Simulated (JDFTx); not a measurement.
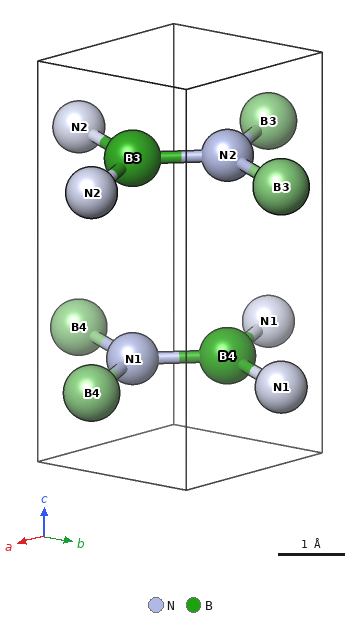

Fig. 1: The starting structure (ball-and-stick view of the cell of the calculation, seen at an oblique angle; neighbours outside the cell are drawn fainter; atoms are numbered from 1 in the order of the input).

# Geometry relaxation of BN (part 1 of 2)

- system: BN (P6₃/mmc, 4 atoms in the cell)
- method: Kohn-Sham DFT of a periodic cell, PBE with D3(BJ), PseudoDojo-SR-PBE-0.5-standard, no spin polarisation (JDFTx 1.7.0 (patched build))

The structure derives from an entry of the Crystallography Open Database.

What the program printed:
```
*************** JDFTx 1.7.0 (patched build) ***************

Input parsed successfully to the following command list (including defaults):
[... the input with its defaults ...]

---------- Setting up symmetries ----------

Found 24 point-group symmetries of the bravais lattice
Found 24 space-group symmetries with basis
Applied RMS atom displacement 2.72566e-10 bohrs to make symmetries exact.

---------- Initializing the Grid ----------
R =
[      4.72099     -2.36049            0  ]
[            0       4.0885            0  ]
[            0            0      12.5397  ]
unit cell volume = 242.037
G =
[     1.3309   0.768398         -0  ]
[          0     1.5368          0  ]
[          0         -0   0.501065  ]
Minimum fftbox size, Smin = [  40  40  104  ]
Chosen fftbox size, S = [  40  40  108  ]

---------- Initializing tighter grid for wavefunction operations ----------
R =
[      4.72099     -2.36049            0  ]
[            0       4.0885            0  ]
[            0            0      12.5397  ]
unit cell volume = 242.037
G =
[     1.3309   0.768398         -0  ]
[          0     1.5368          0  ]
[          0         -0   0.501065  ]
Minimum fftbox size, Smin = [  28  28  76  ]
Chosen fftbox size, S = [  28  28  80  ]

---------- Exchange Correlation functional ----------
Initalized PBE GGA exchange.
Initalized PBE GGA correlation.

---------- Setting up pseudopotentials ----------
Width of ionic core gaussian charges (only for fluid interactions / plotting) set to 0

Reading pseudopotential file 'pseudo/N.upf':
  'N' pseudopotential, 'PBE' functional
  Generated using ONCVPSP code by D. R. Hamann
  5 valence electrons, 2 orbitals, 4 projectors, 1001 radial grid points, with lMax = 1
    2S    l: 0   occupation:  2.0   eigenvalue: -0.682907
    2P    l: 1   occupation:  3.0   eigenvalue: -0.260548
  Core radius for overlap checks: 1.31 bohrs.

Reading pseudopotential file 'pseudo/B.upf':
  'B' pseudopotential, 'PBE' functional
  Generated using ONCVPSP code by D. R. Hamann
  3 valence electrons, 2 orbitals, 4 projectors, 1001 radial grid points, with lMax = 1
    2S    l: 0   occupation:  2.0   eigenvalue: -0.347027
    2P    l: 1   occupation:  1.0   eigenvalue: -0.132548
  Core radius for overlap checks: 1.18 bohrs.

Initialized 2 species with 4 total atoms.

Folded 1 k-points by 12x12x4 to 576 k-points.

---------- Setting up k-points, bands, fillings ----------
Reduced to 57 k-points under symmetry.
Computing the number of bands and number of electrons
Calculating initial fillings.
nElectrons:  16.000000   nBands: 14   nStates: 57

----- Setting up reduced wavefunction bases (one per k-point) -----
average nbasis = 3146.984 , ideal nbasis = 3146.663

Initializing DFT-D3(BJ) calculator:
	Parameters set for gga-PBE functional
	s6:  1.000  s8:  0.787
	a1:  0.429  a2:  4.441
	Per-atom parameters loaded for:
	 N:  sqrtQ[a0]:  2.712  Rcov[a0]:  1.342  CN: [ 0.00 0.99 2.01 2.99 ]
	 B:  sqrtQ[a0]:  3.644  Rcov[a0]:  1.455  CN: [ 0.00 0.97 1.94 2.91 4.59 ]

---------- Setting up ewald sum ----------
Optimum gaussian width for ewald sums = 1.973305 bohr.
Real space sum over 1183 unit cells with max indices [  6  6  3  ]
Reciprocal space sum over 2783 terms with max indices [  5  5  11  ]

Computing DFT-D3 correction:
# coordination-number N 3.155 3.155
# coordination-number B 3.366 3.366
# diagonal-C6 N 15.61 15.61
# diagonal-C6 B 31.44 31.44
EvdW_6 =   -0.014755
EvdW_8 =   -0.006109

---------- Allocating electronic variables ----------
Initializing wave functions:  linear combination of atomic orbitals
N pseudo-atom occupations:   s ( 2 )  p ( 3 )
B pseudo-atom occupations:   s ( 2 )  p ( 1 )
	FillingsUpdate:  mu: +0.288433726  nElectrons: 16.000000
LCAOMinimize: Iter:   0  F: -25.5817947563166577  |grad|_K:  4.936e-03  alpha:  1.000e+00
	FillingsUpdate:  mu: +0.231178100  nElectrons: 16.000000
LCAOMinimize: Iter:   1  F: -25.6706304351869754  |grad|_K:  5.201e-04  alpha:  3.840e-01  linmin: -5.303e-01  cgtest:  9.534e-01
LCAOMinimize: Encountered beta<0, resetting CG.
[... 7 lines of inner loops ...]
	FillingsUpdate:  mu: +0.221367674  nElectrons: 16.000000
LCAOMinimize: Iter:   5  F: -25.6715886915461162  |grad|_K:  5.152e-09  alpha:  8.679e-01  linmin: -9.851e-03  cgtest:  2.530e-02
LCAOMinimize: Encountered beta<0, resetting CG.
LCAOMinimize: Converged (|Delta F|<1.000000e-06 for 2 iters).

--------- Lattice Minimization ---------

Computing DFT-D3 correction:
# coordination-number N 3.155 3.155
# coordination-number B 3.366 3.366
# diagonal-C6 N 15.61 15.61
# diagonal-C6 B 31.44 31.44
EvdW_6 =   -0.014755
EvdW_8 =   -0.006109

-------- Electronic minimization -----------
Will mix electronic density at each iteration.
	FillingsUpdate:  mu: +0.221367674  nElectrons: 16.000000
	FillingsUpdate:  mu: +0.212304529  nElectrons: 16.000000
SCF: Cycle:  0   F: -25.842066257807531   dF: -1.705e-01   |Residual|: 1.388e-01   |deigs|: 6.682e-02
	FillingsUpdate:  mu: +0.221938398  nElectrons: 16.000000
SCF: Cycle:  1   F: -25.848044703168881   dF: -5.978e-03   |Residual|: 7.447e-02   |deigs|: 1.781e-02
	FillingsUpdate:  mu: +0.230457295  nElectrons: 16.000000
SCF: Cycle:  2   F: -25.850418145816484   dF: -2.373e-03   |Residual|: 1.042e-02   |deigs|: 1.708e-02
	FillingsUpdate:  mu: +0.230999240  nElectrons: 16.000000
SCF: Cycle:  3   F: -25.850458779981182   dF: -4.063e-05   |Residual|: 5.795e-03   |deigs|: 3.559e-03
	FillingsUpdate:  mu: +0.232003422  nElectrons: 16.000000
SCF: Cycle:  4   F: -25.850476037763794   dF: -1.726e-05   |Residual|: 1.335e-03   |deigs|: 2.090e-03
	FillingsUpdate:  mu: +0.232164711  nElectrons: 16.000000
SCF: Cycle:  5   F: -25.850477479119551   dF: -1.441e-06   |Residual|: 5.768e-04   |deigs|: 2.928e-04
	FillingsUpdate:  mu: +0.232228554  nElectrons: 16.000000
SCF: Cycle:  6   F: -25.850477832383145   dF: -3.533e-07   |Residual|: 1.328e-04   |deigs|: 1.138e-04
	FillingsUpdate:  mu: +0.232216985  nElectrons: 16.000000
SCF: Cycle:  7   F: -25.850477906087551   dF: -7.370e-08   |Residual|: 4.469e-05   |deigs|: 7.676e-05
	FillingsUpdate:  mu: +0.232218101  nElectrons: 16.000000
SCF: Cycle:  8   F: -25.850477930518423   dF: -2.443e-08   |Residual|: 4.507e-05   |deigs|: 6.443e-05
	FillingsUpdate:  mu: +0.232214608  nElectrons: 16.000000
SCF: Cycle:  9   F: -25.850477939490649   dF: -8.972e-09   |Residual|: 1.510e-05   |deigs|: 5.486e-05
	FillingsUpdate:  mu: +0.232216120  nElectrons: 16.000000
SCF: Cycle: 10   F: -25.850477943091864   dF: -3.601e-09   |Residual|: 1.214e-05   |deigs|: 3.780e-05
	FillingsUpdate:  mu: +0.232215805  nElectrons: 16.000000
SCF: Cycle: 11   F: -25.850477944353383   dF: -1.262e-09   |Residual|: 1.784e-05   |deigs|: 2.752e-05
	FillingsUpdate:  mu: +0.232215820  nElectrons: 16.000000
SCF: Cycle: 12   F: -25.850477944919035   dF: -5.657e-10   |Residual|: 1.747e-05   |deigs|: 3.559e-05
	FillingsUpdate:  mu: +0.232216069  nElectrons: 16.000000
SCF: Cycle: 13   F: -25.850477945163757   dF: -2.447e-10   |Residual|: 1.337e-05   |deigs|: 2.957e-05
SCF: Converged (|Delta E|<1.000000e-09 for 2 iters).

Setting wave functions to eigenvectors of Hamiltonian

Computing DFT-D3 correction:
# coordination-number N 3.155 3.155
# coordination-number B 3.366 3.366
# diagonal-C6 N 15.61 15.61
# diagonal-C6 B 31.44 31.44
EvdW_6 =   -0.014755
EvdW_8 =   -0.006109
# Lattice vectors:
R =
[      4.72099     -2.36049            0  ]
[            0       4.0885            0  ]
[            0            0      12.5397  ]
unit cell volume = 242.037

# Strain tensor in Cartesian coordinates:
[            0            0            0  ]
[            0            0            0  ]
[            0            0            0  ]

# Stress tensor in Cartesian coordinates [Eh/a0^3]:
[ -0.000104445            0            0  ]
[            0 -0.000104445            0  ]
[            0            0  5.05887e-06  ]

# Ionic positions in lattice coordinates:
ion N   0.666666666666667   0.333333333333333   0.250000000000000 1
ion N   0.333333333333333   0.666666666666667   0.750000000000000 1
ion B   0.666666666666667   0.333333333333333   0.750000000000000 1
ion B   0.333333333333333   0.666666666666667   0.250000000000000 1

# Forces in Cartesian coordinates:
force N   0.000000000000000  -0.000000000000000   0.000000000000000 1
force N   0.000000000000000   0.000000000000000   0.000000000000000 1
force B  -0.000000000000000   0.000000000000000   0.000000000000000 1
force B  -0.000000000000000  -0.000000000000000   0.000000000000000 1

# Energy components:
   Eewald =      -18.3721330743160678
       EH =        8.2077102096716796
     Eloc =      -24.5906069081207370
      Enl =       -2.1476129686890966
     EvdW =       -0.0208644675041123
      Exc =       -8.6838594072330366
 Exc_core =        0.9853457554544509
       KE =       18.7715429155731606
-------------------------------------
     Etot =      -25.8504779451637567
       TS =        0.0000000000000002
-------------------------------------
        F =      -25.8504779451637567

LatticeMinimize: Iter:   0  F: -25.850477945163757  |grad|_K:  5.740e-03

#--- Lowdin population analysis ---
# oxidation-state N -0.387 -0.387
# oxidation-state B +0.442 +0.442

Computing DFT-D3 correction:
# coordination-number N 3.153 3.153
# coordination-number B 3.363 3.363
# diagonal-C6 N 15.61 15.61
# diagonal-C6 B 31.44 31.44
EvdW_6 =   -0.014736
EvdW_8 =   -0.006102

-------- Electronic minimization -----------
Will mix electronic density at each iteration.
	FillingsUpdate:  mu: +0.232216069  nElectrons: 16.000000
	FillingsUpdate:  mu: +0.231874261  nElectrons: 16.000000
SCF: Cycle:  0   F: -25.850506969016621   dF: -1.269e-06   |Residual|: 2.064e-04   |deigs|: 1.704e-05
	FillingsUpdate:  mu: +0.231842891  nElectrons: 16.000000
SCF: Cycle:  1   F: -25.850507054068590   dF: -8.505e-08   |Residual|: 7.396e-05   |deigs|: 2.534e-05
	FillingsUpdate:  mu: +0.231832730  nElectrons: 16.000000
SCF: Cycle:  2   F: -25.850507068860590   dF: -1.479e-08   |Residual|: 3.158e-05   |deigs|: 1.637e-05
	FillingsUpdate:  mu: +0.231831808  nElectrons: 16.000000
SCF: Cycle:  3   F: -25.850507072857571   dF: -3.997e-09   |Residual|: 9.489e-06   |deigs|: 1.206e-05
	FillingsUpdate:  mu: +0.231832950  nElectrons: 16.000000
SCF: Cycle:  4   F: -25.850507074505838   dF: -1.648e-09   |Residual|: 3.633e-06   |deigs|: 1.515e-05
	FillingsUpdate:  mu: +0.231832044  nElectrons: 16.000000
SCF: Cycle:  5   F: -25.850507074992841   dF: -4.870e-10   |Residual|: 2.856e-06   |deigs|: 1.274e-05
	FillingsUpdate:  mu: +0.231831923  nElectrons: 16.000000
SCF: Cycle:  6   F: -25.850507075229221   dF: -2.364e-10   |Residual|: 6.108e-07   |deigs|: 1.348e-05
SCF: Converged (|Delta E|<1.000000e-09 for 2 iters).

Setting wave functions to eigenvectors of Hamiltonian

Computing DFT-D3 correction:
# coordination-number N 3.153 3.153
# coordination-number B 3.363 3.363
# diagonal-C6 N 15.61 15.61
# diagonal-C6 B 31.44 31.44
EvdW_6 =   -0.014736
EvdW_8 =   -0.006102
# Lattice vectors:
R =
[      4.72406     -2.36203            0  ]
[            0      4.09116            0  ]
[            0            0      12.5393  ]
unit cell volume = 242.345

# Strain tensor in Cartesian coordinates:
[  0.000650903            0            0  ]
[            0  0.000650903            0  ]
[            0            0 -3.15269e-05  ]

# Stress tensor in Cartesian coordinates [Eh/a0^3]:
[ -8.01846e-05            0            0  ]
[            0 -8.01846e-05            0  ]
[            0            0  4.88756e-06  ]

# Ionic positions in lattice coordinates:
ion N   0.666666666666667   0.333333333333333   0.250000000000000 1
ion N   0.333333333333333   0.666666666666667   0.750000000000000 1
ion B   0.666666666666667   0.333333333333333   0.750000000000000 1
ion B   0.333333333333333   0.666666666666667   0.250000000000000 1

# Forces in Cartesian coordinates:
force N  -0.000000000000000   0.000000000000000   0.000000000000000 1
force N   0.000000000000000  -0.000000000000000   0.000000000000000 1
force B   0.000000000000000   0.000000000000000   0.000000000000000 1
force B   0.000000000000000   0.000000000000000   0.000000000000000 1

# Energy components:
   Eewald =      -18.3750055678703852
       EH =        8.2003846802753522
     Eloc =      -24.5748419448598376
      Enl =       -2.1458690556309326
     EvdW =       -0.0208380788088915
      Exc =       -8.6812769288159526
 Exc_core =        0.9853457408999333
       KE =       18.7615940795814957
-------------------------------------
     Etot =      -25.8505070752292205
       TS =        0.0000000000000002
-------------------------------------
        F =      -25.8505070752292205

LatticeMinimize: Iter:   1  F: -25.850507075229221  |grad|_K:  4.414e-03  alpha:  1.000e+00  linmin: -1.000e+00

#--- Lowdin population analysis ---
# oxidation-state N -0.387 -0.387
# oxidation-state B +0.442 +0.442

Computing DFT-D3 correction:
# coordination-number N 3.149 3.149
# coordination-number B 3.354 3.354
# diagonal-C6 N 15.61 15.61
# diagonal-C6 B 31.44 31.44
EvdW_6 =   -0.014676
EvdW_8 =   -0.006077

-------- Electronic minimization -----------
Will mix electronic density at each iteration.
	FillingsUpdate:  mu: +0.231831923  nElectrons: 16.000000
	FillingsUpdate:  mu: +0.230734208  nElectrons: 16.000000
SCF: Cycle:  0   F: -25.850548393772801   dF: -1.333e-05   |Residual|: 6.685e-04   |deigs|: 2.415e-04
	FillingsUpdate:  mu: +0.230631032  nElectrons: 16.000000
SCF: Cycle:  1   F: -25.850549166444790   dF: -7.727e-07   |Residual|: 2.405e-04   |deigs|: 8.908e-04
	FillingsUpdate:  mu: +0.230601634  nElectrons: 16.000000
SCF: Cycle:  2   F: -25.850549289204533   dF: -1.228e-07   |Residual|: 9.951e-05   |deigs|: 2.652e-04
	FillingsUpdate:  mu: +0.230604274  nElectrons: 16.000000
SCF: Cycle:  3   F: -25.850549322816939   dF: -3.361e-08   |Residual|: 1.930e-05   |deigs|: 1.250e-04
	FillingsUpdate:  mu: +0.230603515  nElectrons: 16.000000
SCF: Cycle:  4   F: -25.850549335580187   dF: -1.276e-08   |Residual|: 1.139e-05   |deigs|: 7.602e-05
	FillingsUpdate:  mu: +0.230601114  nElectrons: 16.000000
SCF: Cycle:  5   F: -25.850549339447710   dF: -3.868e-09   |Residual|: 3.264e-06   |deigs|: 5.026e-05
	FillingsUpdate:  mu: +0.230601011  nElectrons: 16.000000
SCF: Cycle:  6   F: -25.850549340948650   dF: -1.501e-09   |Residual|: 1.238e-06   |deigs|: 3.619e-05
	FillingsUpdate:  mu: +0.230600980  nElectrons: 16.000000
SCF: Cycle:  7   F: -25.850549341510472   dF: -5.618e-10   |Residual|: 1.295e-06   |deigs|: 3.021e-05
	FillingsUpdate:  mu: +0.230600792  nElectrons: 16.000000
SCF: Cycle:  8   F: -25.850549341708156   dF: -1.977e-10   |Residual|: 4.590e-07   |deigs|: 2.740e-05
SCF: Converged (|Delta E|<1.000000e-09 for 2 iters).

Setting wave functions to eigenvectors of Hamiltonian

Computing DFT-D3 correction:
# coordination-number N 3.149 3.149
# coordination-number B 3.354 3.354
# diagonal-C6 N 15.61 15.61
# diagonal-C6 B 31.44 31.44
EvdW_6 =   -0.014676
EvdW_8 =   -0.006077
# Lattice vectors:
R =
[      4.73403     -2.36701            0  ]
[            0      4.09979            0  ]
[            0            0      12.5376  ]
unit cell volume = 243.336
```

Launch command: `jdftx -c 1 -i BN.in -o BN.out`.
